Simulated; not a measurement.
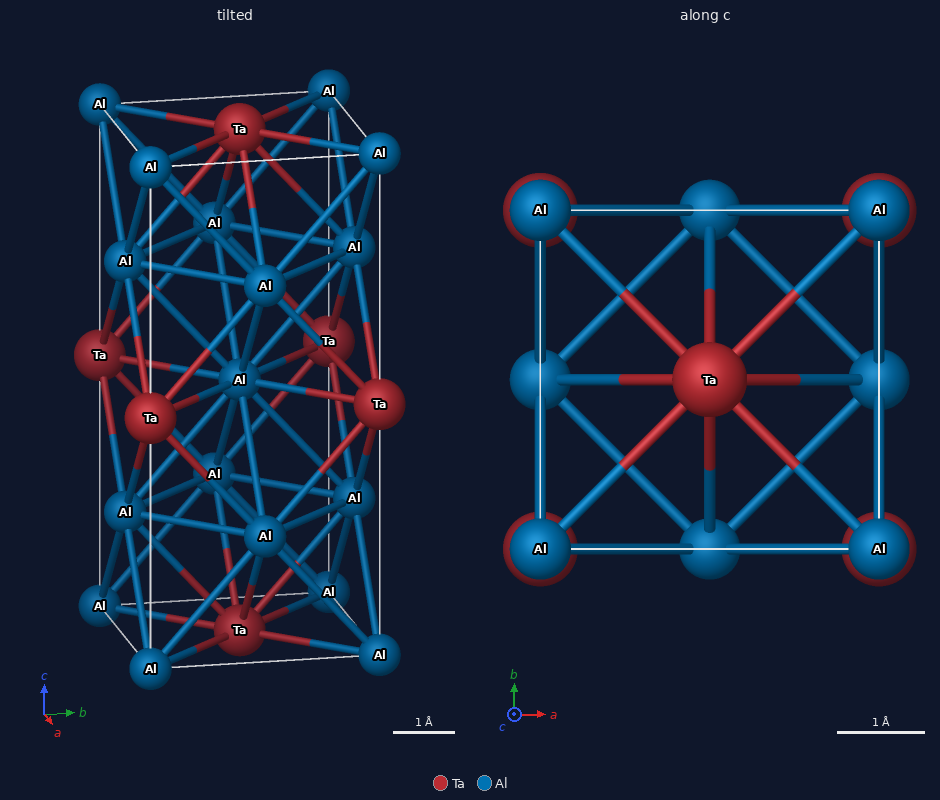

Shown here is a ball-and-stick view of the crystal, taken slightly off an axis and along the c axis. The wireframe shows the conventional unit cell.

- This is TaAl3.
- The lattice is body-centred tetragonal and the space group I4/mmm (No. 139).
- Counting shared atoms by their share gives 2 Ta, 6 Al, or 8 atoms.
- By contacts within bonding range, the coordination numbers are Ta 12 and Al 12.

Starting structure: a structure based on an entry of the Crystallography Open Database. It was relaxed at fixed volume with DFT PBEsol, scalar-relativistic, plane waves, PAW.

At this level of theory the run's own cell isn't at rest (stretched, at -7 GPa), so its distances can differ from those at equilibrium, the more so the softer the solid.

Cost: a run of the PBEsol fixed-volume relaxation behind this (4 atoms in its input) took 94 s (wall time) on one thread of Arm Neoverse V1, with a peak memory of 0.58 GiB. The host was shared, and the program was a development build.
